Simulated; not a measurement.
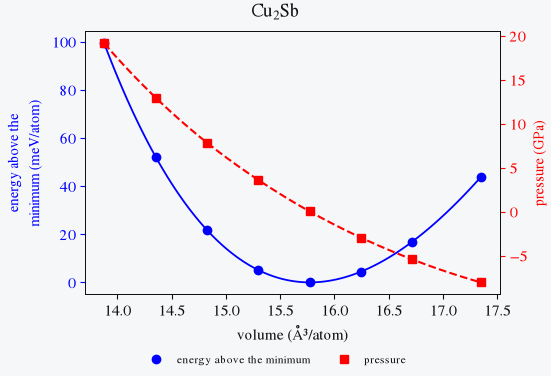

Plotted: energy above the minimum and pressure against volume for Cu₂Sb, space group P4/nmm (No. 129).

Cell as given: a = 3.957 Å, b = 3.957 Å, c = 6.043 Å, α = 90.00°, β = 90.00°, γ = 90.00°; 6 atoms.

Calculation: third-order Birch-Murnaghan fit to density functional energies at scaled volumes of the given relaxed cell, shape and atoms relaxed at each volume (as far as symmetry leaves them free); energies count from the fitted minimum; plane waves with PAW datasets, Γ-centred k mesh. Level: PBEsol, no spin polarisation.

- wave cutoff: 420 eV
- k mesh: 10×10×6
- occupations: Gaussian
- smearing width: 0.1 eV

Give the values behind the plot as a table.

```tsv
volume (Å³/atom)	energy above the minimum (meV/atom)	pressure (GPa)
13.879	99.3	19.14
14.352	52.2	12.98
14.825	21.8	7.85
15.299	5.2	3.60
15.772	0.0	0.02
16.245	4.5	-2.96
16.718	17.0	-5.44
17.349	43.8	-8.05
```

Wall-clock times with 6 atoms in the input, where recorded: PBEsol fixed-volume relaxation (7 runs), 2 to 3.4 min each; PBEsol cell relaxation, 3.9 min. They ran on one thread of Arm Neoverse V1. This isn't a like-for-like benchmark. The hosts were shared, so the times are rough. The program was a development build.
